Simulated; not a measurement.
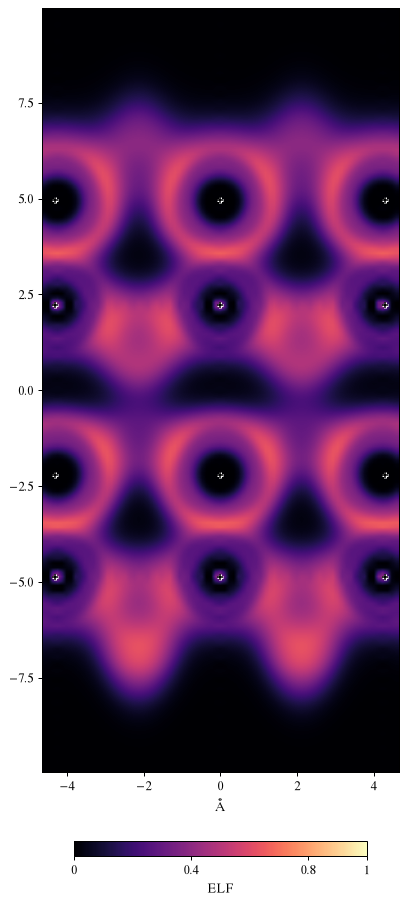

The electron localisation function on a plane through atoms (crosses mark nuclei in the plane).

Computed with an electronic-structure code, DFT PBEsol, scalar-relativistic, plane waves, PAW.

Candidates:
A. GaSb (slab), a = 4.31 Å, b = 4.31 Å, c = 28.55 Å, α = 90.00°, β = 90.00°, γ = 120.00°. 
B. BiTe, a = 4.35 Å, b = 4.80 Å, c = 6.47 Å, α = 90.00°, β = 90.00°, γ = 90.00°. Space group Immm; changed on purpose from its base cell (strain -0.1000 x Voigt [0, 0, 0, 0, 0, 1], atoms carried along); computed without spin polarisation.

Which system is this?

Answer. Candidate A: GaSb on the (100) plane of the calculation cell, a cut from vacuum to vacuum, which holds Ga and Sb. Ga–Sb (2.65 Å): the ELF peaks at about 0.65 between the atoms. Ga–Sb (2.73 Å): the ELF peaks at about 0.65 between the atoms.

Wall-clock times: PBEsol single point (2 atoms), 85 s on one thread; PBEsol relaxation (8 atoms), 2.5 min on 2 threads. They ran on Intel Xeon at 2.5 GHz (Skylake/Cascade Lake). This isn't a like-for-like benchmark. The hosts were shared, and the program was a development build.
